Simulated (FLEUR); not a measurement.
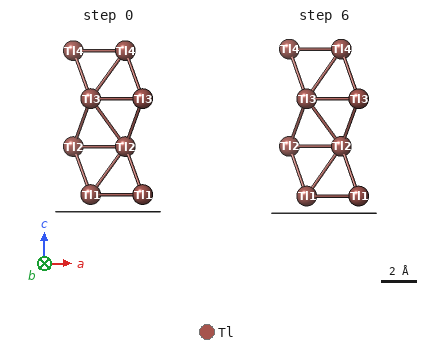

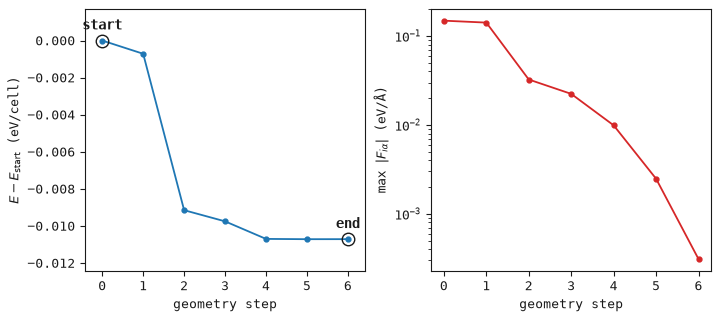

First and last geometry of a relaxation of a slab of composition Tl, with the history of the run. The picture is a ball-and-stick view of the 2 × 1 repeat of the cell, outlined in the plane, without the vacuum, seen along the b axis.

The run lets the atoms move in a fixed cell.

Method: FLEUR MaX-R8.1 (later development tree), Kohn-Sham DFT of a periodic cell, PBE, all-electron. (k-point mesh 6 × 6 × 1; occupations fermi-dirac; smearing width 0.05 eV; basis FLAPW; no spin polarisation)

> What do the curves and the structures tell?

It converged. The energy falls by 10.7 meV per cell of the calculation in 6 geometry steps. Largest force component: 0.15 eV/Å at the start, 0.00031 eV/Å at the end. The largest moves relative to the structure's centre, 0.086 Å, are those of Tl1 and Tl4. Tl4 goes along the normal (+c). The cell doesn't change. Near-neighbour distances that change, for instance: Tl1–Tl2 3.408 → 3.488 Å, Tl2–Tl3 3.408 → 3.388 Å.

The PBE relaxation behind this (4 atoms in its input) needed 8 min of wall time on 4 MPI ranks of Arm Neoverse N1. The command was `inpgen -f crystal.txt -profile fastHighL; mpirun -n 4 fleur_MPI -pe_per_kpt 1 (run 7 times, once a step)`. The host was shared with other jobs.
